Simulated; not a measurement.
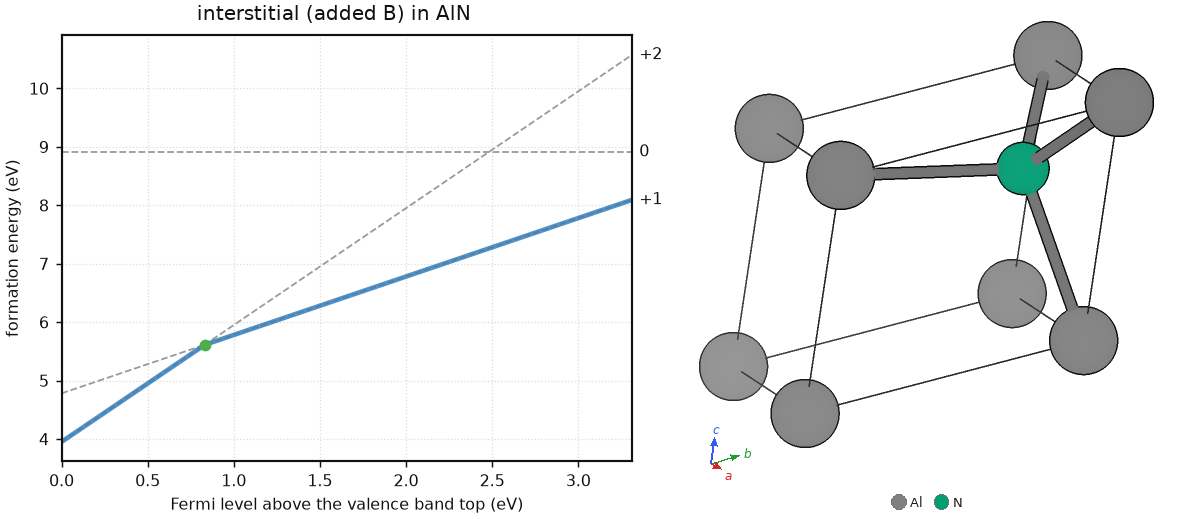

Formation energy of each charge state against the Fermi level for interstitial (added B) in AlN. The thick line follows the lowest charge state; the axis spans the host's computed gap. The cell is drawn beside the plot.

The stable charge changes at 0.83 eV (+2/+1) above the valence band top. Of the charges run, the lowest is +2 at the valence band top, +1 at mid-gap and +1 at the conduction band bottom, 3.31 eV higher. With the Fermi level at mid-gap the formation energy is 6.4 eV against the elements' standard states.

Calculation: charge states of a point defect in a periodic supercell, each relaxed, energies over the elements' standard states with the Fermi level at the host's valence band top, point-charge and potential alignment terms added, no band filling term, levels over that top; plane waves with PAW datasets; energies extrapolated to zero smearing. Level: PBE, allowed.

- host atoms in supercell: 8
- wave cutoff: 420 eV
- k mesh: 3×3×3
- occupations: Gaussian
- smearing width: 0.01 eV
- k shift: (0, 0, 0) (mesh steps)
- start displacement: 0 Å
- defect kind: interstitial
- removed element: none
- added element: B
- defect place: (0.25, 0.25, 0.25) (fraction of the host cell vector)
- host gap: 3.312 eV
- static dielectric xx yy zz: (8.66, 8.66, 8.66)

Structure:
```yaml
crystal:
  lattice:
    - [0.00000, 2.20160, 2.20160]
    - [2.20160, 0.00000, 2.20160]
    - [2.20160, 2.20160, 0.00000]
  atoms:
    - { symbol: Al, position: [0.00000, 0.00000, 0.00000] }
    - { symbol: N, position: [0.75000, 0.75000, 0.75000] }
```

Note: charged cell in a neutralising background; coarse k mesh; fractional moment from partly filled bands; narrow smearing for a metal; odd k mesh can miss points on the zone edge; potential alignment in doubt; small supercell; symmetry that the supercell leaves at the site kept.

One of the inputs:
```
crystal:
  lattice:
    - [0.0, -4.4031742003, 0.0]
    - [0.0, 0.0, -4.4031742003]
    - [4.4031742003, 0.0, 0.0]
  atoms:
    - { symbol: Al, position: [0.0138124517, 0.0138124517, -0.0138124517], spin: 0.125 }
    - { symbol: Al, position: [0.4861875483, 0.0138124517, 0.5138124517], spin: 0.125 }
    - { symbol: Al, position: [0.0138124517, 0.4861875483, 0.5138124517], spin: 0.125 }
    - { symbol: Al, position: [0.4861875483, 0.4861875483, -0.0138124517], spin: 0.125 }
    - { symbol: "N", position: [0.75, 0.75, 0.75], spin: 0.125 }
    - { symbol: "N", position: [0.25, 0.75, 0.25], spin: 0.125 }
    - { symbol: "N", position: [0.75, 0.25, 0.25], spin: 0.125 }
    - { symbol: "N", position: [0.25, 0.25, 0.75] }
    - { symbol: B, position: [0.75, 0.75, 0.25], spin: 0.125 }
  host:
    lattice:
      - [0.0, 2.2015871002, 2.2015871002]
      - [2.2015871002, 0.0, 2.2015871002]
      - [2.2015871002, 2.2015871002, 0.0]
    atoms:
      - { symbol: Al, position: [0.0, 0.0, 0.0] }
      - { symbol: "N", position: [0.75, 0.75, 0.75] }
total_charge: 2
basis:
  ecutwfc: 420
  xc_grid: 2
kpoints:
  mp_grid: { grid: [3, 3, 3], shift: [0.0, 0.0, 0.0] }
hamiltonian:
  xc: pbe
scf:
  occupations: { method: gaussian, width: 0.01 }
output:
  forces: true
  stress: false
  eigenvalues: true
  populations: true
  charged_corrections:
    defect_position: [0.75, 0.75, 0.25]
    epsilon: [[8.6591, 0.0, 0.0], [0.0, 8.6591, 0.0], [0.0, 0.0, 8.6591]]
  write_density: true
  write_potential: true
  elf: true
  volumetric_format: npy
magnetization:
  spin_polarized: true
relax:
  adjacent_minimum: "off"
  f_tol: 0.025
  max_steps: 45
```

Launched with:
```bash
dft run input.yaml --threads 4 --pin off --max-ram 10240MiB --backend cpu --events-out ev --progress --plain --runs-dir out
```

Wall-clock times: PBE single point (8 atoms), 0.52 s on 4 threads of Arm Neoverse V1; PBE relaxation (3 runs, 9 atoms), 1.4 to 3.9 s each on 4 threads of Intel Xeon 6975P-C (Granite Rapids). This isn't a like-for-like benchmark. The machines were shared, so the times are rough. The program was a development build.
